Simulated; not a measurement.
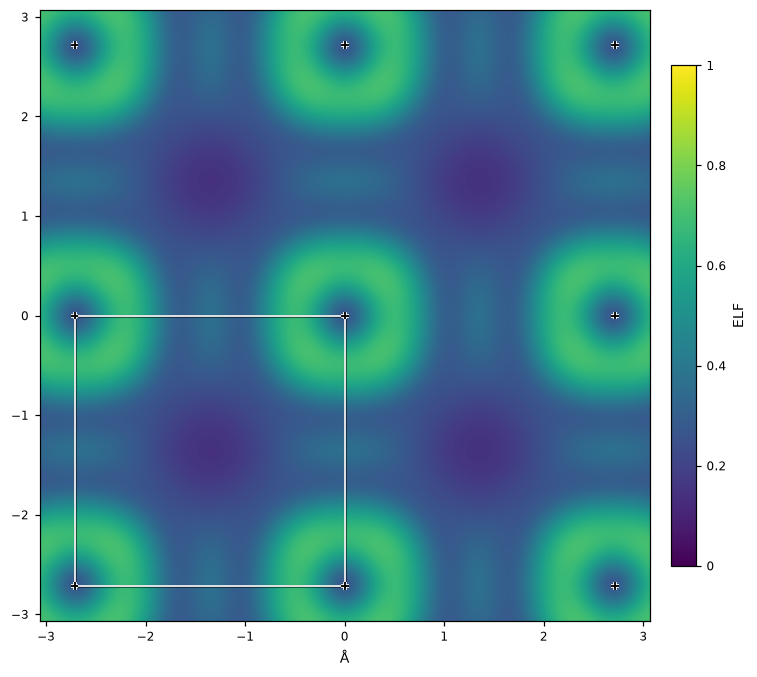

The ELF on a plane through atoms (crosses mark nuclei in the plane).

All numbers below come from DFT, PBEsol, PAW with the program's default frozen-core files, scalar-relativistic.

Candidates:
A. NbRu, a = 3.02 Å, b = 3.02 Å, c = 3.40 Å, α = 90.00°, β = 90.00°, γ = 90.00°. Space group P4/mmm; computed without spin polarisation.
B. Ir, a = 2.71 Å, b = 2.71 Å, c = 3.95 Å, α = 90.00°, β = 90.00°, γ = 90.00°. Space group I4/mmm; changed on purpose from its base cell (zz strain of +3 %, PAW files); computed pressure about −13 GPa in this cell; computed without spin polarisation.
C. Mg, a = 3.23 Å, b = 3.23 Å, c = 5.24 Å, α = 90.00°, β = 90.00°, γ = 120.00°. Space group P6₃/mmc.

> Which candidate gave the map?

Candidate B: Ir on the (001) plane of the conventional cell, which holds Ir. Ir–Ir (2.71 Å): the ELF is about 0.35 at the midpoint (no localised pair shows between them).

Cost: 3 timed runs behind this took 3.2 to 7 s of wall time each, on one thread of Arm Neoverse V1 or Arm Neoverse V2. Launch command: `dft run input.yaml --threads 1 --pin off --max-ram 3072MiB --backend cpu --events-out ev --progress --plain --runs-dir out`. The hosts were shared, and the program was a development build.
